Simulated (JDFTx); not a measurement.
# Run report: Li2S, geometry relaxation (part 2 of 2)

The same run, continued: Li2S (Fm-3m, 3 atoms in the cell); Kohn-Sham DFT of a periodic cell, PBE with D3(BJ), PseudoDojo-SR-PBE-0.5-standard, no spin polarisation (JDFTx 1.7.0 (patched build)); cutoff 1006.82 eV, 8×8×8 k-mesh, fermi-dirac of 0.05 eV. The structure derives from an entry of the Crystallography Open Database.

Geometry of the input (Å; fractional positions):
```
0.0000  2.8445  2.8445
2.8445  0.0000  2.8445
2.8445  2.8445  0.0000
S  0.0000  0.0000  0.0000
Li 0.7500  0.7500  0.7500
Li 0.2500  0.2500  0.2500
```

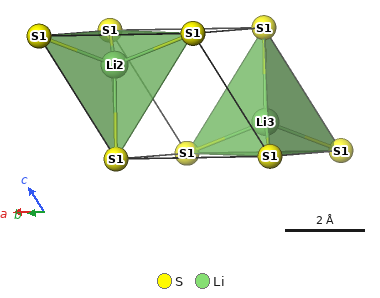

*The geometry at step 3 of the log (polyhedral view of the cell of the calculation, seen at an oblique angle; polyhedra are completed across the faces of the cell; atoms are numbered from 1 in the order of the input).*

Log, continued:
```
-------- Electronic minimization -----------
Will mix electronic density at each iteration.
	FillingsUpdate:  mu: +0.157911370  nElectrons: 12.000000
	FillingsUpdate:  mu: +0.170601149  nElectrons: 12.000000
SCF: Cycle:  0   F: -24.846295493401026   dF: -2.961e-03   |Residual|: 9.466e-03   |deigs|: 1.730e-02
	FillingsUpdate:  mu: +0.170628905  nElectrons: 12.000000
SCF: Cycle:  1   F: -24.846414038110890   dF: -1.185e-04   |Residual|: 2.898e-03   |deigs|: 1.301e-03
	FillingsUpdate:  mu: +0.170646951  nElectrons: 12.000000
SCF: Cycle:  2   F: -24.846427429085292   dF: -1.339e-05   |Residual|: 3.906e-04   |deigs|: 5.879e-04
	FillingsUpdate:  mu: +0.170650785  nElectrons: 12.000000
SCF: Cycle:  3   F: -24.846427612226108   dF: -1.831e-07   |Residual|: 1.327e-04   |deigs|: 7.304e-05
	FillingsUpdate:  mu: +0.170651766  nElectrons: 12.000000
SCF: Cycle:  4   F: -24.846427681244005   dF: -6.902e-08   |Residual|: 3.997e-05   |deigs|: 2.549e-05
	FillingsUpdate:  mu: +0.170651464  nElectrons: 12.000000
SCF: Cycle:  5   F: -24.846427686083143   dF: -4.839e-09   |Residual|: 3.934e-05   |deigs|: 1.223e-05
	FillingsUpdate:  mu: +0.170652078  nElectrons: 12.000000
SCF: Cycle:  6   F: -24.846427691450387   dF: -5.367e-09   |Residual|: 1.108e-05   |deigs|: 9.767e-06
	FillingsUpdate:  mu: +0.170652290  nElectrons: 12.000000
SCF: Cycle:  7   F: -24.846427692058455   dF: -6.081e-10   |Residual|: 3.508e-06   |deigs|: 7.330e-06
	FillingsUpdate:  mu: +0.170652381  nElectrons: 12.000000
SCF: Cycle:  8   F: -24.846427692214384   dF: -1.559e-10   |Residual|: 2.189e-06   |deigs|: 5.901e-06
SCF: Converged (|Delta E|<1.000000e-09 for 2 iters).

Setting wave functions to eigenvectors of Hamiltonian

Computing DFT-D3 correction:
# coordination-number S 7.984
# coordination-number Li 10.092 10.092
# diagonal-C6 S 125.81
# diagonal-C6 Li 85.32 85.32
EvdW_6 =   -0.018920
EvdW_8 =   -0.012313
# Lattice vectors:
R =
[            0      5.25865      5.25865  ]
[      5.25865            0      5.25865  ]
[      5.25865      5.25865            0  ]
unit cell volume = 290.839

# Strain tensor in Cartesian coordinates:
[    -0.021706            0            0  ]
[            0    -0.021706            0  ]
[            0            0    -0.021706  ]

# Stress tensor in Cartesian coordinates [Eh/a0^3]:
[ -3.45479e-06            0            0  ]
[            0 -3.45479e-06            0  ]
[            0            0 -3.45479e-06  ]

# Ionic positions in lattice coordinates:
ion S   0.000000000000000  -0.000000000000000  -0.000000000000000 1
ion Li   0.750000000000000   0.750000000000000   0.750000000000000 1
ion Li   0.250000000000000   0.250000000000000   0.250000000000000 1

# Forces in Cartesian coordinates:
force S   0.000000000000000   0.000000000000000  -0.000000000000000 1
force Li   0.000000000000000   0.000000000000000  -0.000000000000000 1
force Li   0.000000000000000  -0.000000000000000  -0.000000000000000 1

# Energy components:
   Eewald =      -15.4477470537825354
       EH =        4.6506082673045537
     Eloc =      -14.8212988804758634
      Enl =       -7.7653203287732699
     EvdW =       -0.0312323710633829
      Exc =       -6.6131051447321560
 Exc_core =        0.7449992399164892
       KE =       14.4366685793917799
-------------------------------------
     Etot =      -24.8464276922143839
       TS =        0.0000000000000001
-------------------------------------
        F =      -24.8464276922143839

LatticeMinimize: Iter:   2  F: -24.846427692214384  |grad|_K:  2.570e-04  alpha:  1.000e+00  linmin:  1.000e+00

#--- Lowdin population analysis ---
# oxidation-state S -1.157
# oxidation-state Li +0.652 +0.652

Computing DFT-D3 correction:
# coordination-number S 7.980
# coordination-number Li 10.078 10.078
# diagonal-C6 S 125.81
# diagonal-C6 Li 85.32 85.32
EvdW_6 =   -0.018876
EvdW_8 =   -0.012283

-------- Electronic minimization -----------
Will mix electronic density at each iteration.
	FillingsUpdate:  mu: +0.170652381  nElectrons: 12.000000
	FillingsUpdate:  mu: +0.170125750  nElectrons: 12.000000
SCF: Cycle:  0   F: -24.846428570695178   dF: -5.744e-06   |Residual|: 3.792e-04   |deigs|: 4.418e-05
	FillingsUpdate:  mu: +0.170124752  nElectrons: 12.000000
SCF: Cycle:  1   F: -24.846428766895048   dF: -1.962e-07   |Residual|: 1.187e-04   |deigs|: 5.349e-05
	FillingsUpdate:  mu: +0.170124022  nElectrons: 12.000000
SCF: Cycle:  2   F: -24.846428790260624   dF: -2.337e-08   |Residual|: 1.818e-05   |deigs|: 2.375e-05
	FillingsUpdate:  mu: +0.170123601  nElectrons: 12.000000
SCF: Cycle:  3   F: -24.846428790673848   dF: -4.132e-10   |Residual|: 6.485e-06   |deigs|: 3.394e-06
	FillingsUpdate:  mu: +0.170123412  nElectrons: 12.000000
SCF: Cycle:  4   F: -24.846428790811999   dF: -1.382e-10   |Residual|: 2.161e-06   |deigs|: 2.183e-06
SCF: Converged (|Delta E|<1.000000e-09 for 2 iters).

Setting wave functions to eigenvectors of Hamiltonian

Computing DFT-D3 correction:
# coordination-number S 7.980
# coordination-number Li 10.078 10.078
# diagonal-C6 S 125.81
# diagonal-C6 Li 85.32 85.32
EvdW_6 =   -0.018876
EvdW_8 =   -0.012283
# Lattice vectors:
R =
[            0      5.26244      5.26244  ]
[      5.26244            0      5.26244  ]
[      5.26244      5.26244            0  ]
unit cell volume = 291.469

# Strain tensor in Cartesian coordinates:
[   -0.0210005            0            0  ]
[            0   -0.0210005            0  ]
[            0            0   -0.0210005  ]

# Stress tensor in Cartesian coordinates [Eh/a0^3]:
[ -2.48171e-08            0            0  ]
[            0 -2.48171e-08            0  ]
[            0            0 -2.48171e-08  ]

# Ionic positions in lattice coordinates:
ion S   0.000000000000000   0.000000000000000  -0.000000000000000 1
ion Li   0.750000000000000   0.750000000000000   0.750000000000000 1
ion Li   0.250000000000000   0.250000000000000   0.250000000000000 1

# Forces in Cartesian coordinates:
force S  -0.000000000000000   0.000000000000000   0.000000000000000 1
force Li  -0.000000000000000   0.000000000000000   0.000000000000000 1
force Li   0.000000000000000   0.000000000000000  -0.000000000000000 1

# Energy components:
   Eewald =      -15.4366151220907906
       EH =        4.6550295749779069
     Eloc =      -14.8355678139474261
      Enl =       -7.7652372088097747
     EvdW =       -0.0311595370171967
      Exc =       -6.6123050750244694
 Exc_core =        0.7449992417729810
       KE =       14.4344271493267726
-------------------------------------
     Etot =      -24.8464287908119985
       TS =        0.0000000000000001
-------------------------------------
        F =      -24.8464287908119985

LatticeMinimize: Iter:   3  F: -24.846428790811999  |grad|_K:  1.850e-06  alpha:  1.000e+00  linmin: -1.000e+00

#--- Lowdin population analysis ---
# oxidation-state S -1.157
# oxidation-state Li +0.652 +0.652

Computing DFT-D3 correction:
# coordination-number S 7.980
# coordination-number Li 10.078 10.078
# diagonal-C6 S 125.81
# diagonal-C6 Li 85.32 85.32
EvdW_6 =   -0.018876
EvdW_8 =   -0.012283

-------- Electronic minimization -----------
Will mix electronic density at each iteration.
	FillingsUpdate:  mu: +0.170123412  nElectrons: 12.000000
	FillingsUpdate:  mu: +0.170119900  nElectrons: 12.000000
SCF: Cycle:  0   F: -24.846428790625676   dF: -2.341e-11   |Residual|: 1.678e-06   |deigs|: 1.062e-06
	FillingsUpdate:  mu: +0.170119822  nElectrons: 12.000000
SCF: Cycle:  1   F: -24.846428790916640   dF: -2.910e-10   |Residual|: 3.206e-06   |deigs|: 2.173e-06
SCF: Converged (|Delta E|<1.000000e-09 for 2 iters).

Setting wave functions to eigenvectors of Hamiltonian

Computing DFT-D3 correction:
# coordination-number S 7.980
# coordination-number Li 10.078 10.078
# diagonal-C6 S 125.81
# diagonal-C6 Li 85.32 85.32
EvdW_6 =   -0.018876
EvdW_8 =   -0.012283
# Lattice vectors:
R =
[            0      5.26247      5.26247  ]
[      5.26247            0      5.26247  ]
[      5.26247      5.26247            0  ]
unit cell volume = 291.473

# Strain tensor in Cartesian coordinates:
[   -0.0209957            0            0  ]
[            0   -0.0209957            0  ]
[            0            0   -0.0209957  ]

# Stress tensor in Cartesian coordinates [Eh/a0^3]:
[ -2.13852e-08            0            0  ]
[            0 -2.13852e-08            0  ]
[            0            0 -2.13852e-08  ]

# Ionic positions in lattice coordinates:
ion S   0.000000000000000   0.000000000000000  -0.000000000000000 1
ion Li   0.750000000000000   0.750000000000000   0.750000000000000 1
ion Li   0.250000000000000   0.250000000000000   0.250000000000000 1

# Forces in Cartesian coordinates:
force S  -0.000000000000000  -0.000000000000000   0.000000000000000 1
force Li   0.000000000000000  -0.000000000000000   0.000000000000000 1
force Li   0.000000000000000  -0.000000000000000  -0.000000000000000 1

# Energy components:
   Eewald =      -15.4365391219010171
       EH =        4.6550488907998000
     Eloc =      -14.8356402440263153
      Enl =       -7.7652439116910648
     EvdW =       -0.0311590401419709
      Exc =       -6.6122953888363840
 Exc_core =        0.7449992417739166
       KE =       14.4344007831063994
-------------------------------------
     Etot =      -24.8464287909166401
       TS =        0.0000000000000001
-------------------------------------
        F =      -24.8464287909166401

LatticeMinimize: Iter:   4  F: -24.846428790916640  |grad|_K:  1.594e-06  alpha:  1.000e+00  linmin: -1.000e+00

#--- Lowdin population analysis ---
# oxidation-state S -1.157
# oxidation-state Li +0.652 +0.652

Computing DFT-D3 correction:
# coordination-number S 7.980
# coordination-number Li 10.078 10.078
# diagonal-C6 S 125.81
# diagonal-C6 Li 85.32 85.32
EvdW_6 =   -0.018874
EvdW_8 =   -0.012282

-------- Electronic minimization -----------
Will mix electronic density at each iteration.
	FillingsUpdate:  mu: +0.170119822  nElectrons: 12.000000
	FillingsUpdate:  mu: +0.170100152  nElectrons: 12.000000
SCF: Cycle:  0   F: -24.846428788995418   dF: -7.409e-09   |Residual|: 2.236e-06   |deigs|: 9.336e-07
	FillingsUpdate:  mu: +0.170100005  nElectrons: 12.000000
SCF: Cycle:  1   F: -24.846428789527558   dF: -5.321e-10   |Residual|: 9.065e-06   |deigs|: 6.953e-07
	FillingsUpdate:  mu: +0.170099990  nElectrons: 12.000000
SCF: Cycle:  2   F: -24.846428789516384   dF: +1.117e-11   |Residual|: 1.054e-05   |deigs|: 5.321e-07
	FillingsUpdate:  mu: +0.170100102  nElectrons: 12.000000
SCF: Cycle:  3   F: -24.846428789586589   dF: -7.021e-11   |Residual|: 7.597e-06   |deigs|: 8.464e-07
	FillingsUpdate:  mu: +0.170100268  nElectrons: 12.000000
SCF: Cycle:  4   F: -24.846428789657288   dF: -7.070e-11   |Residual|: 2.426e-06   |deigs|: 1.203e-06
SCF: Converged (|Delta E|<1.000000e-09 for 2 iters).

Setting wave functions to eigenvectors of Hamiltonian

Computing DFT-D3 correction:
# coordination-number S 7.980
# coordination-number Li 10.078 10.078
# diagonal-C6 S 125.81
# diagonal-C6 Li 85.32 85.32
EvdW_6 =   -0.018874
EvdW_8 =   -0.012282
LatticeMinimize: 	Wolfe criterion not satisfied: alpha: 1  (E-E0)/|gdotd0|: 2.52486  gdotd/gdotd0: -5.63151 (taking cubic step)

Computing DFT-D3 correction:
# coordination-number S 7.980
# coordination-number Li 10.078 10.078
# diagonal-C6 S 125.81
# diagonal-C6 Li 85.32 85.32
EvdW_6 =   -0.018876
EvdW_8 =   -0.012283

-------- Electronic minimization -----------
Will mix electronic density at each iteration.
	FillingsUpdate:  mu: +0.170100268  nElectrons: 12.000000
	FillingsUpdate:  mu: +0.170117138  nElectrons: 12.000000
SCF: Cycle:  0   F: -24.846428790259402   dF: -5.568e-09   |Residual|: 4.027e-06   |deigs|: 3.887e-07
	FillingsUpdate:  mu: +0.170117366  nElectrons: 12.000000
SCF: Cycle:  1   F: -24.846428790735800   dF: -4.764e-10   |Residual|: 1.112e-05   |deigs|: 7.297e-07
	FillingsUpdate:  mu: +0.170117383  nElectrons: 12.000000
SCF: Cycle:  2   F: -24.846428790654318   dF: +8.148e-11   |Residual|: 1.432e-05   |deigs|: 6.330e-07
	FillingsUpdate:  mu: +0.170117190  nElectrons: 12.000000
SCF: Cycle:  3   F: -24.846428790919227   dF: -2.649e-10   |Residual|: 3.779e-06   |deigs|: 2.172e-06
	FillingsUpdate:  mu: +0.170117186  nElectrons: 12.000000
SCF: Cycle:  4   F: -24.846428790928773   dF: -9.546e-12   |Residual|: 2.481e-06   |deigs|: 3.581e-07
SCF: Converged (|Delta E|<1.000000e-09 for 2 iters).

Setting wave functions to eigenvectors of Hamiltonian

Computing DFT-D3 correction:
# coordination-number S 7.980
# coordination-number Li 10.078 10.078
# diagonal-C6 S 125.81
# diagonal-C6 Li 85.32 85.32
EvdW_6 =   -0.018876
EvdW_8 =   -0.012283
# Lattice vectors:
R =
[            0      5.26249      5.26249  ]
[      5.26249            0      5.26249  ]
[      5.26249      5.26249            0  ]
unit cell volume = 291.476

# Strain tensor in Cartesian coordinates:
[   -0.0209923            0            0  ]
[            0   -0.0209923            0  ]
[            0            0   -0.0209923  ]

# Stress tensor in Cartesian coordinates [Eh/a0^3]:
[  6.44571e-09            0            0  ]
[            0  6.44571e-09            0  ]
[            0            0  6.44571e-09  ]

# Ionic positions in lattice coordinates:
ion S   0.000000000000000   0.000000000000000  -0.000000000000000 1
ion Li   0.750000000000000   0.750000000000000   0.750000000000000 1
ion Li   0.250000000000000   0.250000000000000   0.250000000000000 1

# Forces in Cartesian coordinates:
force S   0.000000000000000   0.000000000000000  -0.000000000000000 1
force Li  -0.000000000000000  -0.000000000000000  -0.000000000000000 1
force Li  -0.000000000000000  -0.000000000000000   0.000000000000000 1

# Energy components:
   Eewald =      -15.4364858225931130
       EH =        4.6550806423418249
     Eloc =      -14.8357347415060961
      Enl =       -7.7652344910425057
     EvdW =       -0.0311586916838854
      Exc =       -6.6122957020725472
 Exc_core =        0.7449992417743582
       KE =       14.4344007738531879
-------------------------------------
     Etot =      -24.8464287909287727
       TS =        0.0000000000000001
-------------------------------------
        F =      -24.8464287909287727

LatticeMinimize: Iter:   5  F: -24.846428790928773  |grad|_K:  4.805e-07  alpha:  1.295e-01  linmin:  1.000e+00
LatticeMinimize: Converged (|Delta F|<1.000000e-06 for 2 iters).

#--- Lowdin population analysis ---
# oxidation-state S -1.157
# oxidation-state Li +0.652 +0.652

Dumping 'run.eigStats' ...
	eMin: -1.515749 at state 0 ( [ +0.000000 +0.000000 +0.000000 ] spin 0 )
	HOMO: +0.102040 at state 0 ( [ +0.000000 +0.000000 +0.000000 ] spin 0 )
	mu  : +0.170117
	LUMO: +0.224884 at state 20 ( [ +0.000000 +0.500000 +0.500000 ] spin 0 )
	eMax: +0.590937 at state 4 ( [ +0.000000 +0.000000 +0.500000 ] spin 0 )
	HOMO-LUMO gap: +0.122844
	Optical gap  : +0.169883 at state 0 ( [ +0.000000 +0.000000 +0.000000 ] spin 0 )
Done!
```

Trajectory as extended XYZ (Å, eV, eV/Å), 6 frames, from step=0 to step=5:
```
3
Lattice="0.0000 2.8445 2.8445 2.8445 0.0000 2.8445 2.8445 2.8445 0.0000" Properties=species:S:1:pos:R:3:forces:R:3 step=0 energy=-676.08126
S     0.0000    0.0000    0.0000    0.0000   0.0000   0.0000
Li    4.2668    4.2668    4.2668    0.0000   0.0000   0.0000
Li    1.4223    1.4223    1.4223    0.0000   0.0000   0.0000
3
Lattice="0.0000 2.8325 2.8325 2.8325 0.0000 2.8325 2.8325 2.8325 0.0000" Properties=species:S:1:pos:R:3:forces:R:3 step=1 energy=-676.08996
S     0.0000    0.0000    0.0000    0.0000   0.0000   0.0000
Li    4.2487    4.2487    4.2487    0.0000   0.0000   0.0000
Li    1.4162    1.4162    1.4162    0.0000   0.0000   0.0000
3
Lattice="0.0000 2.7828 2.7828 2.7828 0.0000 2.7828 2.7828 2.7828 0.0000" Properties=species:S:1:pos:R:3:forces:R:3 step=2 energy=-676.10574
S     0.0000    0.0000    0.0000    0.0000   0.0000   0.0000
Li    4.1741    4.1741    4.1741    0.0000   0.0000   0.0000
Li    1.3914    1.3914    1.3914    0.0000   0.0000   0.0000
3
Lattice="0.0000 2.7848 2.7848 2.7848 0.0000 2.7848 2.7848 2.7848 0.0000" Properties=species:S:1:pos:R:3:forces:R:3 step=3 energy=-676.10577
S     0.0000    0.0000    0.0000    0.0000   0.0000   0.0000
Li    4.1771    4.1771    4.1771    0.0000   0.0000   0.0000
Li    1.3924    1.3924    1.3924    0.0000   0.0000   0.0000
3
Lattice="0.0000 2.7848 2.7848 2.7848 0.0000 2.7848 2.7848 2.7848 0.0000" Properties=species:S:1:pos:R:3:forces:R:3 step=4 energy=-676.10577
S     0.0000    0.0000    0.0000    0.0000   0.0000   0.0000
Li    4.1772    4.1772    4.1772    0.0000   0.0000   0.0000
Li    1.3924    1.3924    1.3924    0.0000   0.0000   0.0000
3
Lattice="0.0000 2.7848 2.7848 2.7848 0.0000 2.7848 2.7848 2.7848 0.0000" Properties=species:S:1:pos:R:3:forces:R:3 step=5 energy=-676.10577
S     0.0000    0.0000    0.0000    0.0000   0.0000   0.0000
Li    4.1772    4.1772    4.1772    0.0000   0.0000   0.0000
Li    1.3924    1.3924    1.3924    0.0000   0.0000   0.0000
```

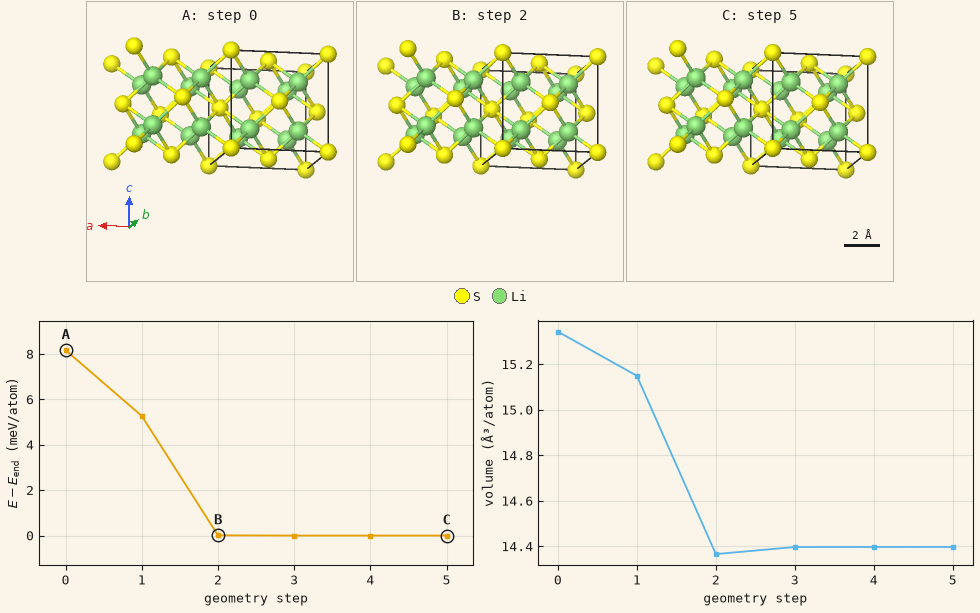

*Frames of the relaxation (ball-and-stick view of the cell 4 times as large as that of the calculation, set on its symmetry axes, repeated 2 × 1 × 1, seen at an oblique angle) above the curves, on which the letters mark them (steps are counted from 0).*

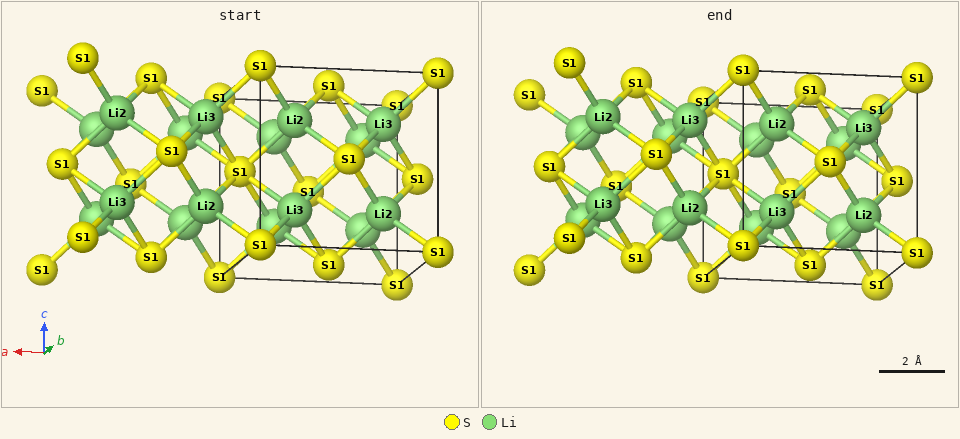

*Before (left) and after (right) the relaxation, at one scale (ball-and-stick view of the cell 4 times as large as that of the calculation, set on its symmetry axes, repeated 2 × 1 × 1, seen at an oblique angle).*

The energy falls by 8.2 meV per atom in 5 geometry steps. All forces vanish by symmetry, so only the cell relaxes. No atom moves by more than 0.005 Å relative to the cell. The volume changes by −6.2 %, with a = b = c 5.689 → 5.570 Å (−2.1 %). Among the contacts that change: S1–Li2 2.463 → 2.412 Å. The space group stays Fm-3m (No. 225). (Atoms are counted from 1 in the order of the input.)

Launch command: `jdftx -c 1 -i Li2S.in -o Li2S.out`.
